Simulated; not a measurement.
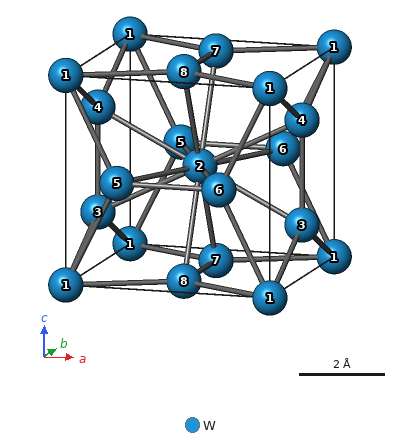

Fig. 1: The structure as given in the input (ball-and-stick view of the cell of the calculation, seen slightly off an axis; atoms are numbered from 1 in the order of the input).

# Single-point calculation, with input and output: W

W (Pm-3n, 8 atoms in the cell), computed with DFT, PBE, plane waves, PAW, no spin polarisation.

The structure derives from an entry of the Crystallography Open Database. Figures and captions count atoms from 1; the log counts them from 0 in places.

### Input
```yaml
crystal:
  lattice:
    - [5.0867655933, 0.0, 0.0]
    - [0.0, 5.0867655933, 0.0]
    - [0.0, 0.0, 5.0867655933]
  atoms:
    - { symbol: W, position: [0.0, 0.0, 0.0] }
    - { symbol: W, position: [0.5, 0.5, 0.5] }
    - { symbol: W, position: [0.0, 0.5, 0.25] }
    - { symbol: W, position: [0.0, 0.5, 0.75] }
    - { symbol: W, position: [0.25, 0.0, 0.5] }
    - { symbol: W, position: [0.75, 0.0, 0.5] }
    - { symbol: W, position: [0.5, 0.75, 0.0] }
    - { symbol: W, position: [0.5, 0.25, 0.0] }
basis:
  ecutwfc: 240.0
kpoints:
  mp_grid: { grid: [8, 8, 8] }
  band_path:
    path:
      - [[0.0, 0.0, 0.0], [0.0, 0.5, 0.0], [0.5, 0.5, 0.0], [0.0, 0.0, 0.0], [0.5, 0.5, 0.5], [0.0, 0.5, 0.0]]
      - [[0.5, 0.5, 0.5], [0.5, 0.5, 0.0]]
    npoints: 14
hamiltonian:
  xc: pbe
scf:
  occupations: { method: fermi_dirac, width: 0.15 }
  n_extra_bands: 20
output:
  forces: true
  stress: true
  eigenvalues: true
  populations: true
  dos: { projected: true, de: 0.02, nscf_kmesh: { grid: [12, 12, 12] } }
  bader: true
  write_density: true
  write_potential: true
  elf: true
  volumetric_format: npy
```

Launched with:
```bash
dft run input.yaml --threads 1 --pin off --max-ram 2560MiB --backend cpu --events-out ev --progress --plain --runs-dir out
```

### Output
```
Warning: basis.ecutwfc = 240 eV is below the records' recommended 420 eV, and the density's cutoff is lower with it unless basis.ecutrho_ratio is high enough to keep the records' density cutoff: compare with a run at a higher cutoff
scf.n_extra_bands = 20 over 56 filled bands (N_el = 112.0): the run solves 76 bands
Engine: dft, aarch64-unknown-linux-gnu
Pseudopotentials: kind: paw
Pseudopotential: W, paw, valence charge 14, recommended cutoff 420 eV (normal), W.paw
Functional definition: PBE
  parameter kappa = 0.804
  parameter beta = 0.06672455060314922
  exchange = pbe_x(kappa = kappa, mu = beta*pi^2/3)
  correlation = pbe_c(beta = beta)
Crystal: 8 atoms, lattice volume = 131.621 Å³
Basis set: ecut = 240 eV, 1141 PW (Γ), exchange–correlation on 54×54×54 points (8 copies of the dense FFT grid, shifted against one another)
Bands: 76, of which v1, the nominal top of the filled ones, is band 56 counted from 1 (55 counted from 0)
Symmetry: 48 space group operations
Space group: Pm-3n (ITA 223), of the structure as read, at distance tolerance 5.1e-5 Å
k-points: 35 of 512
Non-local potential: W, projectors of the file, l = 0: 3, l = 1: 2, l = 2: 2, l = 3: 1
PAW form: soft (Blöchl's): semilocal exchange-correlation on the pseudo side does not see the compensation charge
PAW one-centre angular grid: W, 590 points (default); XC on 64 Gauss nodes
Initial density: superposition of atomic densities (neutral atoms: chi_scale 0, normalization atom), corrected by the library's trained network
Initial wavefunctions: pseudopotential atomic-orbital guess
Functional: x = pbe(κ = 0.804, μ = 0.2195149727645171), c = pbe(β = 0.06672455060314922)
SCF iter   1: F=—  HF=-83071.950135 eV  |F-HF|=—  |Δ(HF+E_count)|=         —  Δρ=2.52e-2  dr2=3.02e-1  ethr=1.77e-3  ⟨swp⟩=4.6  Hψ=9488  notcnv=0
preconditioner: auto → Kerker (q_TF=auto, 2.656 Å⁻¹)  [metal: Δε(μ)=0.103 eV  Ē_g=6.030 eV  σ=0.150 eV  W_gap=0.17  n_scr=32 (ndim 8)  ℏωp=22.4 eV  f_vac=0.000  D(μ)=3.14/eV (n_scr^D=18)]
SCF iter   2: F=—  HF=-83071.856542 eV  |F-HF|=—  |Δ(HF+E_count)|=   9.36e-2  Δρ=1.35e-2  dr2=8.51e-2  ethr=2.70e-4  ⟨swp⟩=1.0  Hψ=3080  notcnv=0
SCF iter   3: F=—  HF=-83071.821685 eV  |F-HF|=—  |Δ(HF+E_count)|=   3.49e-2  Δρ=8.10e-4  dr2=4.35e-4  ethr=7.59e-5  ⟨swp⟩=2.1  Hψ=4604  notcnv=0
SCF iter   4: F=—  HF=-83071.821595 eV  |F-HF|=—  |Δ(HF+E_count)|=   8.96e-5  Δρ=8.06e-5  dr2=5.78e-6  ethr=3.88e-7  ⟨swp⟩=2.0  Hψ=3379  notcnv=0
SCF iter   5: F=—  HF=-83071.821587 eV  |F-HF|=—  |Δ(HF+E_count)|=   7.98e-6  Δρ=1.46e-5  dr2=2.80e-7  ethr=5.16e-9  ⟨swp⟩=2.4  Hψ=4568  notcnv=0
SCF iter   6: F=-83071.821587 eV  HF=-83071.821587 eV  |F-HF|=1.59e-9  |Δ(HF+E_count)|=   4.60e-8  Δρ=1.86e-6  dr2=4.08e-9  ethr=8.93e-11  ⟨swp⟩=8.9  Hψ=13383  notcnv=0
SCF 1 converged in 6 iterations: F = -83071.821587 eV  dr2 = 4.08e-9
  greatest PAW one-centre occupation: 1.003 electrons in one spin orbital (limit 2), on the W atom at site 0 (counted from 0), in its partial waves of l = 1
NSCF: frozen V_eff on 86 k-points
NSCF: frozen V_eff on 84 k-points
SCF converged after 6 iterations
Free energy (F): -83071.821587 eV
Harris-Foulkes:  -83071.821587 eV  (|F-HF|=1.59e-9)
Internal energy: -83071.561635 eV  (E = F + TS)
E sigma→0 (E₀):  -83071.691611 eV
Entropy (-TS):   -0.259952 eV (-32.494 meV/atom)
Fermi energy:    21.490912 eV
--- Per-component energies (eV) ---
  E_band       = -762.484427
  E_kinetic    = 3592.641326
  E_local      = -5032.772798  (includes V_loc(G=0)·N_el)
  E_nonlocal   = -9.640188
  E_hartree    = 1791.367340
  E_xc         = -2132.260064
  E_vxc        = -1907.496714  (∫ρ·V_xc dr)
  E_paw        = -68489.765251  (= ΣΔE_a)
  E_vpaw       = -987.947560  (= ΣTr[D̂ρ^β])
  E_aug_tail   = -0.004361  (compensation charges beyond the density's cutoff)
  E_ewald      = -12791.127639
  E_smearing   = -0.259952  (= −TS)
  E_closure    = 0.000000  (closes the sum)
  Σ components = -83071.821587   (vs F -83071.821587, Δ=0.00e0)
--- Forces (eV/Å), atoms counted from 1 ---
  atom   1  W      0.00000000     0.00000000     0.00000000
  atom   2  W      0.00000000    -0.00000000     0.00000000
  atom   3  W      0.00000000     0.00000000    -0.00000000
  atom   4  W      0.00000000     0.00000000     0.00000000
  atom   5  W     -0.00000000     0.00000000     0.00000000
  atom   6  W      0.00000000     0.00000000    -0.00000000
  atom   7  W     -0.00000000     0.00000000     0.00000000
  atom   8  W      0.00000000     0.00000000     0.00000000
  max |Σ_I F_I| component: 3.41e-17 eV/Å
--- Stress (GPa, compression-positive) ---
        0.002676      -0.000000       0.000000
        0.000000       0.002676       0.000000
       -0.000000       0.000000       0.002676
  P = ⅓ Tr σ = 0.0027 GPa (0.027 kbar)
--- Band table (eV; the first three rows and the last of 35) ---
  k-point 0: bands = ["-52.8205", "-52.7822", "-52.7822", "-52.6502", "-52.6502", "-52.6502", "-52.4221", "-52.4106", "-17.6798", "-17.6798", "-17.5741", "-17.2755", "-17.2755", "-17.2755", "-16.8984", "-16.8984", "-16.8984", "-16.7240", "-16.7240", "-16.7240", "-16.6507", "-16.6507", "-16.6507", "-16.3491", "-16.3491", "-16.3491", "-16.3358", "-16.3358", "-16.3358", "-15.9755", "-15.9755", "-15.9755", "12.2983", "15.7486", "15.7486", "16.6979", "17.2236", "17.2236", "17.2236", "17.7733", "18.1551", "18.1551", "18.1551", "18.7416", "18.7416", "18.7416", "18.8395", "19.4363", "19.4363", "19.4494", "19.4494", "19.4494", "20.0265", "20.0265", "21.0448", "21.0448", "21.0448", "23.0882", "23.0882", "23.0882", "23.1037", "23.1037", "23.1037", "23.2983", "23.2983", "24.4172", "24.4172", "25.3498", "25.3498", "25.3498", "26.3514", "26.3514", "26.3514", "27.1649", "27.1649", "27.1649"]
  k-point 1: bands = ["-52.8175", "-52.7815", "-52.7769", "-52.6558", "-52.6501", "-52.6501", "-52.4203", "-52.4118", "-17.6868", "-17.6548", "-17.5520", "-17.2469", "-17.2469", "-17.1930", "-16.9186", "-16.9186", "-16.8811", "-16.7205", "-16.7103", "-16.7103", "-16.6581", "-16.6581", "-16.6482", "-16.3668", "-16.3423", "-16.3423", "-16.3191", "-16.3081", "-16.3081", "-16.0131", "-15.9601", "-15.9601", "12.4439", "15.6958", "15.9071", "16.4018", "17.2267", "17.2267", "17.6236", "17.7933", "18.0357", "18.0357", "18.1687", "18.4074", "18.7818", "18.7956", "18.7956", "18.9225", "19.5341", "19.5341", "19.7551", "19.8839", "20.0627", "20.0892", "21.0389", "21.0389", "21.2153", "22.3352", "23.0091", "23.0091", "23.0700", "23.3035", "23.3060", "23.3060", "24.1827", "24.2537", "24.3043", "25.4048", "25.4048", "25.5192", "25.9393", "25.9393", "26.3516", "26.3658", "27.4995", "27.4995"]
  k-point 2: bands = ["-52.8103", "-52.7836", "-52.7657", "-52.6713", "-52.6503", "-52.6503", "-52.4195", "-52.4136", "-17.6919", "-17.6516", "-17.4198", "-17.2279", "-17.2279", "-17.1239", "-16.9588", "-16.9588", "-16.8542", "-16.7134", "-16.6905", "-16.6905", "-16.6678", "-16.6678", "-16.6655", "-16.4519", "-16.3619", "-16.3274", "-16.3274", "-16.2956", "-16.2956", "-16.2101", "-15.9545", "-15.9545", "12.8614", "15.4962", "16.0034", "16.2273", "17.1938", "17.1938", "17.6097", "17.8581", "17.8581", "17.9531", "18.2126", "18.2760", "18.6475", "18.8280", "18.8677", "18.8677", "19.8262", "19.8262", "19.9228", "20.0089", "20.2663", "20.3095", "20.9269", "20.9269", "21.6071", "21.6287", "22.7104", "22.7104", "23.0269", "23.3982", "23.7332", "23.7332", "23.9423", "24.0319", "25.1008", "25.1269", "25.3418", "25.3418", "25.6506", "25.6506", "25.8168", "26.3620", "27.7170", "27.7170"]
  k-point 34: bands = ["-52.7204", "-52.7204", "-52.7204", "-52.7204", "-52.7204", "-52.7204", "-52.4208", "-52.4208", "-17.0457", "-17.0457", "-17.0457", "-17.0457", "-17.0457", "-17.0457", "-16.9900", "-16.9900", "-16.7008", "-16.7008", "-16.7008", "-16.7008", "-16.7008", "-16.7008", "-16.6771", "-16.6771", "-16.6771", "-16.6771", "-16.3753", "-16.3753", "-16.3753", "-16.3753", "-16.3753", "-16.3753", "16.4859", "16.4859", "16.4859", "16.4859", "16.4859", "16.4859", "16.9852", "16.9852", "18.2909", "18.2909", "18.2909", "18.2909", "19.1570", "19.1570", "19.1570", "19.1570", "19.1570", "19.1570", "20.1424", "20.1424", "20.1424", "20.1424", "20.1424", "20.1424", "22.8443", "22.8443", "22.8443", "22.8443", "22.8443", "22.8443", "24.4563", "24.4563", "24.4563", "24.4563", "24.4563", "24.4563", "25.2945", "25.2945", "25.4104", "25.4104", "25.4104", "25.4104", "25.8924", "25.8924"]
--- Löwdin populations: 8 sites ---
  site symbol       q [e]
     0      W     13.8919
     1      W     13.8919
     2      W     13.8643
     3      W     13.8643
     4      W     13.8643
     5      W     13.8643
     6      W     13.8643
     7      W     13.8643
  spilling = 0.009200 (of n_electrons = 112.000000)
--- Bader charges: 8 sites ---
  site symbol  charge [e]  shift [e]
     0      W     -0.3045     0.0000
     1      W     -0.3053     0.0000
     2      W      0.1016     0.0000
     3      W      0.1016     0.0000
     4      W      0.1016     0.0000
     5      W      0.1016     0.0000
     6      W      0.1016     0.0000
     7      W      0.1016     0.0000
  estimated error of the sums over rays = 6.6e-4 e
```

### File bader_charges.tsv
```
# site	symbol	x_ang	y_ang	z_ang	partial_charge_e	electrons	volume_ang3	relative_density_drop	shared_charge_e	partial_wave_shift_e
# quadrature_error_electrons = 6.6e-4
0	W	0.0000	0.0000	0.0000	-0.30454	74.30454	17.22	-	-0.30454	0.00000
1	W	2.5434	2.5434	2.5434	-0.30529	74.30529	17.22	-	-0.30529	0.00000
2	W	0.0000	2.5434	1.2717	0.10163	73.89837	16.20	-	0.10163	0.00000
3	W	0.0000	2.5434	3.8151	0.10165	73.89835	16.20	-	0.10165	0.00000
4	W	1.2717	0.0000	2.5434	0.10164	73.89836	16.20	-	0.10164	0.00000
5	W	3.8151	0.0000	2.5434	0.10163	73.89837	16.20	-	0.10163	0.00000
6	W	2.5434	3.8151	0.0000	0.10165	73.89835	16.20	-	0.10165	0.00000
7	W	2.5434	1.2717	0.0000	0.10163	73.89837	16.20	-	0.10163	0.00000
```

### Results in brief

- outcome: converged
- space group (tolerance 0.01 Å): Pm-3n (223)
- electrons treated: 112
- free energy: −83071.8216 eV
- Fermi energy: 21.491 eV
- gap on the k-point mesh: none (metallic)
- pressure: 0.00 GPa
- largest force (length of the vector): under 0.001 eV/Å
- hardware: 1 thread of Arm Neoverse V1, 24 GiB of memory available, shared host
- wall time: 2 min
- peak memory: 0.47 GiB

### Notes

These settings are looser than, or depart from, a standard set-up, so the numbers are not reference values for this system. Results are sensitive to the k-point mesh. The program warns: the cutoff is below the recommended one. Spin–orbit coupling is left out, which matters for W.
